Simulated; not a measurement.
Os: single-point calculation

- system: Os (1 atom in the cell)
- method: DFT r2SCAN, scalar-relativistic, plane waves, PAW, no spin polarisation

The structure derives from an entry of the Crystallography Open Database. It belongs to a series of runs on one base structure; here: strain +0.040 along x and y, -0.080 along z, atoms carried along.

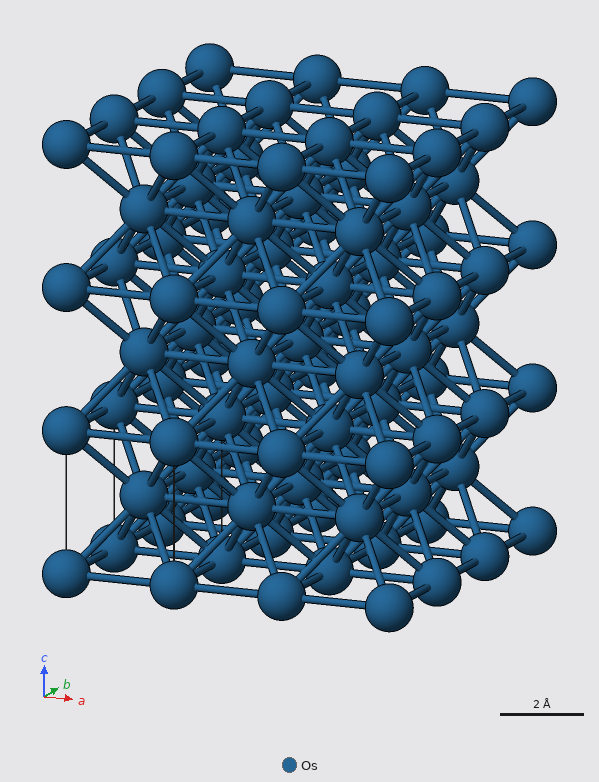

Fig. 1: The input geometry (ball-and-stick view of the cell 2 times as large as that of the calculation, set on its symmetry axes, repeated 3 × 3 × 3, seen slightly off an axis). An atom can appear more than once, as a periodic image. Near neighbours in the periodic cell (some may lie outside the picture): Os has 12 Os at 2.70 to 2.86 Å.

### The input
```yaml
crystal:
  lattice:
    - [0.0, 2.0228, 1.7894]
    - [2.0228, 0.0, 1.7894]
    - [2.0228, 2.0228, 0.0]
  atoms:
    - { symbol: Os, position: [0.0, 0.0, 0.0] }
basis:
  ecutwfc: 500
kpoints:
  mp_grid: { grid: [20, 20, 20] }
hamiltonian:
  xc: r2scan
scf:
  occupations: { method: gaussian, width: 0.15 }
output:
  forces: true
  stress: true
  eigenvalues: true
```

Hardware: 1 thread of Intel Xeon (Granite Rapids), 32 GiB of memory available, shared host.

Run as:
```bash
dft run input.yaml --threads 1 --pin off --max-ram 2560MiB --backend cpu --events-out ev --progress --plain --runs-dir out
```

### The program's output
```
Engine: dft, x86_64-unknown-linux-gnu
Pseudopotentials: kind: paw
Pseudopotential: Os, paw, valence charge 16, recommended cutoff 500 eV (meta_gga), Os.paw
Functional definition: r2SCAN
  parameter k0 = 0.174
  parameter k1 = 0.065
  parameter a1 = 4.9479
  exchange = r2scan_x(k0 = k0, k1 = k1, a1 = a1)
  correlation = r2scan_c
Crystal: 1 atoms, lattice volume = 14.643 Å³
Basis set: ecut = 500 eV, 371 PW (Γ), exchange–correlation on 80×80×96 points (64 copies of the dense FFT grid, shifted against one another)
Bands: 12, of which v1, the nominal top of the filled ones, is band 8 counted from 1 (7 counted from 0)
Symmetry: 16 space group operations
Space group: I4/mmm (ITA 139), of the structure as read, at distance tolerance 2.4e-5 Å
k-points: 641 of 8000
Non-local potential: Os, projectors of the file, l = 0: 3, l = 1: 2, l = 2: 2, l = 3: 1
PAW form: soft (Blöchl's): semilocal exchange-correlation on the pseudo side does not see the compensation charge
PAW frozen core: Os, regenerated for the run's functional (the file was generated under x = pbe(κ = 0.804, μ = 0.2195149727645171), c = pbe(β = 0.06672455060314922))
PAW one-centre angular grid: Os, 590 points (default); XC on 160 Gauss nodes
Initial density: superposition of atomic densities (neutral atoms: chi_scale 0, normalization atom), corrected by the library's trained network
Initial wavefunctions: pseudopotential atomic-orbital guess
Functional: x = r2scan, c = r2scan; τ floored in thin density (d = 2e-4 eV/Å³)
SCF iter   1: F=—  HF=-11397.281805 eV  |F-HF|=—  |Δ(HF+E_count)|=         —  Δρ=1.05e-2  dr2=5.79e-3  dr2_τ=1.70e-2  ethr=1.77e-3  ⟨swp⟩=5.0  Hψ=40555  notcnv=0
preconditioner: auto → none  [metal: Δε(μ)=0.003 eV  Ē_g=12.021 eV  σ=0.150 eV  W_gap=0.01  n_scr=0 (ndim 8)  ℏωp=27.4 eV  f_vac=0.000  D(μ)=0.83/eV (n_scr^D=12)]
SCF iter   2: F=—  HF=-11397.297598 eV  |F-HF|=—  |Δ(HF+E_count)|=   1.58e-2  Δρ=4.20e-3  dr2=5.45e-4  dr2_τ=2.64e-4  ethr=3.62e-5  ⟨swp⟩=2.3  Hψ=15766  notcnv=0
SCF iter   3: F=—  HF=-11397.298166 eV  |F-HF|=—  |Δ(HF+E_count)|=   5.68e-4  Δρ=1.11e-3  dr2=2.82e-5  dr2_τ=2.25e-5  ethr=3.41e-6  ⟨swp⟩=2.2  Hψ=10470  notcnv=0
SCF iter   4: F=—  HF=-11397.298228 eV  |F-HF|=—  |Δ(HF+E_count)|=   6.17e-5  Δρ=1.45e-4  dr2=1.23e-6  dr2_τ=4.93e-7  ethr=1.76e-7  ⟨swp⟩=2.1  Hψ=10399  notcnv=0
iter 5 did not close the SCF: its close was put off for the readings that it lacked (scf_convergence_deferred on its scf_iter line)
SCF iter   5: F=-11397.298230 eV  HF=-11397.298230 eV  |F-HF|=2.38e-7  |Δ(HF+E_count)|=   2.41e-6  Δρ=4.19e-5  dr2=8.23e-8  dr2_τ=1.55e-8  ethr=7.66e-9  ⟨swp⟩=2.1  Hψ=11943  notcnv=0
SCF iter   6: F=-11397.298230 eV  HF=-11397.298230 eV  |F-HF|=8.62e-9  |Δ(HF+E_count)|=   2.94e-7  Δρ=8.10e-6  dr2=4.25e-9  dr2_τ=6.59e-10  ethr=5.15e-10  ⟨swp⟩=2.9  Hψ=29318  notcnv=0
SCF 1 converged in 6 iterations: F = -11397.298230 eV  dr2 = 4.25e-9
  greatest PAW one-centre occupation: 1.000 electrons in one spin orbital (limit 2), on the Os atom at site 0 (counted from 0), in its partial waves of l = 0
SCF converged after 6 iterations
Free energy (F): -11397.298230 eV
Harris-Foulkes:  -11397.298230 eV  (|F-HF|=8.62e-9)
Internal energy: -11397.288961 eV  (E = F + TS)
E sigma→0 (E₀):  -11397.293596 eV
Entropy (-TS):   -0.009270 eV (-9.270 meV/atom)
Fermi energy:    24.367886 eV
--- Per-component energies (eV) ---
  E_band       = -101.169596
  E_kinetic    = 561.672664
  E_local      = -830.204369  (includes V_loc(G=0)·N_el)
  E_nonlocal   = -1.630384
  E_hartree    = 340.140975
  E_xc         = -252.273863
  E_vxc        = -313.217585  (∫ρ·V_xc dr)
  E_paw        = -9038.828952  (= ΣΔE_a)
  E_vpaw       = -216.407052  (= ΣTr[D̂ρ^β])
  E_aug_tail   = -0.000153  (compensation charges beyond the density's cutoff)
  E_vtau       = 18.334653  (kinetic-family band-sum trace: ∫τ·v_τ [+ j·A + Jᵃ·Aᵃ] dr)
  E_ewald      = -2175.779866
  E_core_change = -0.385013  (= ΣΔE_core)
  E_smearing   = -0.009270  (= −TS)
  E_closure    = 0.000000  (closes the sum)
  Σ components = -11397.298230   (vs F -11397.298230, Δ=0.00e0)
--- Forces (eV/Å), atoms counted from 1 ---
  atom   1  Os     0.00000000     0.00000000    -0.00000000
  max |Σ_I F_I| component: 4.93e-32 eV/Å
--- Stress (GPa, compression-positive) ---
      -26.583953       0.000000       0.000000
        0.000000     -26.583953       0.000000
        0.000000      -0.000000      15.218075
  P = ⅓ Tr σ = -12.6499 GPa (-126.499 kbar)
--- Band table (eV; the first three rows and the last of 641) ---
  k-point 0: bands = ["-64.1177", "-22.4064", "-22.4064", "-22.3697", "13.3993", "20.9839", "20.9839", "22.6105", "23.1899", "25.1926", "38.5781", "42.7358"]
  k-point 1: bands = ["-64.1154", "-22.4253", "-22.4119", "-22.3780", "13.5186", "20.9727", "21.0328", "22.5938", "23.1771", "25.1377", "38.7905", "42.6419"]
  k-point 2: bands = ["-64.1086", "-22.4951", "-22.4280", "-22.3871", "13.8658", "20.9217", "21.1498", "22.5762", "23.1749", "24.9957", "39.3759", "42.1959"]
  k-point 640: bands = ["-63.9637", "-23.3046", "-22.9130", "-22.9130", "16.9555", "17.4259", "26.6354", "27.3900", "27.3900", "28.4935", "35.1458", "35.1458"]
```

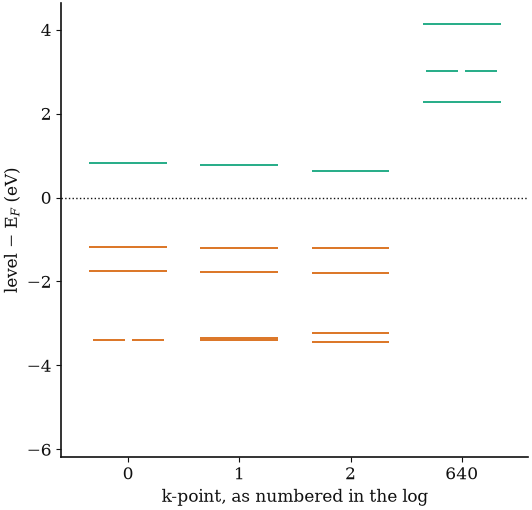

Fig. 2: Kohn–Sham levels near the Fermi level (dotted) at the few k-points that the log prints; levels within 0.02 eV of each other stand side by side. The system is metallic on the full mesh.

### Summary

- outcome: converged
- space group (tolerance 0.01 Å): I4/mmm (139)
- electrons treated: 16
- free energy: −11397.2982 eV
- Fermi energy: 24.368 eV
- gap on the k-point mesh: none (metallic)
- pressure: −12.65 GPa
- largest force (length of the vector): under 0.001 eV/Å
- wall time: 6.3 s
- peak memory: 0.5 GiB

Spin–orbit coupling is left out, which matters for Os.
